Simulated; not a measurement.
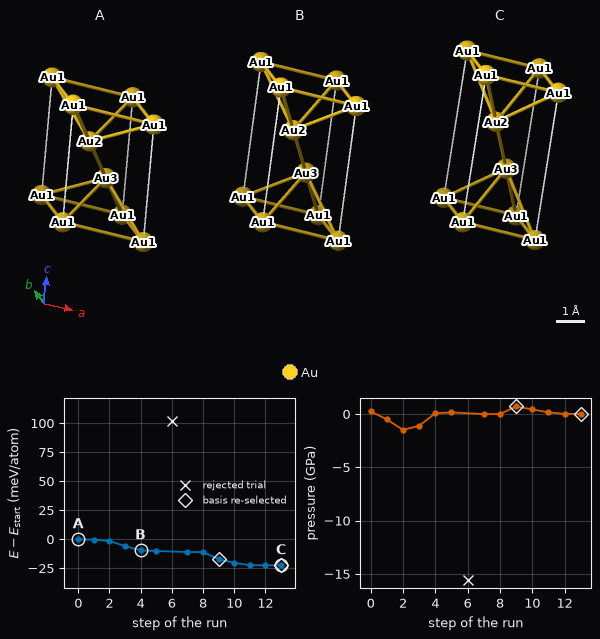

Frames of a relaxation of solid Au (set up in Im-3m), marked on the history of the run. The picture is a ball-and-stick view of the cell of the calculation, seen slightly off an axis.

Case: 0 of 3 Au sites taken by Ag, cell and atoms relaxed.

Method: DFT PBEsol, scalar-relativistic, plane waves, PAW. Set-up: plane-wave cutoff 420 eV; k-point mesh 14 × 14 × 14; occupations gaussian; smearing width 0.1 eV; no spin polarisation; cell and atoms relaxed; force threshold 0.015 eV/Å; at most 60 steps.

**Describe the path.**

After 10 accepted moves (13 points after the start) the energy has fallen by 22.5 meV per atom. All forces vanish by symmetry, so only the cell relaxes. Pressure: 0.24 GPa at the start and 0.02 GPa at the end. The line search rejected the trial step at point 6 of the run, counted from 0. At 2 points the geometry stayed and the basis and grid were re-selected for the new cell (energy shift of 6.0 meV per atom at most each time). The atoms keep their places relative to the cell (all moves are under 0.005 Å). Cell: a = b 3.242 → 2.907 Å (−10.3 %), c 5.376 → 6.380 Å (+18.7 %), α 107.5° → 103.2°, β 107.5° → 103.2°. Volume −0.2 %. Some distances before and after: Au1–Au1 3.242 → 2.907 Å, Au1–Au2 2.808 → 2.877 Å. The space group (tolerance 0.01 Å) goes from Im-3m (No. 229) to I4/mmm (No. 139). Cost: 3.5 min on 1 thread of Intel(R) Xeon(R) Platinum 8124M CPU @ 3.00GHz (Skylake/Cascade Lake), on a shared host, peak memory 0.65 GiB. Energy changes below include the shifts from bases selected anew. From step 0 to 4: volume −0.2 %, energy −9.5 meV per atom. From step 4 to 13: energy −13.0 meV per atom.

```tsv
step	E − E(0), meV/atom	pressure, GPa	volume, Å³/atom	note
0	0.00	0.24	17.040	
1	-0.36	-0.49	17.113	
2	-1.52	-1.48	17.215	
3	-5.84	-1.10	17.166	
4	-9.49	0.08	17.014	
5	-10.10	0.16	16.915	
6	102.09	-15.54	19.045	rejected
7	-10.96	0.00	16.973	
8	-11.05	0.01	16.962	
9	-17.07	0.72	16.962	same geometry, new basis
10	-20.31	0.43	16.983	
11	-22.26	0.17	17.002	
12	-22.44	0.02	17.012	
13	-22.46	0.02	17.012	same geometry, new basis
```
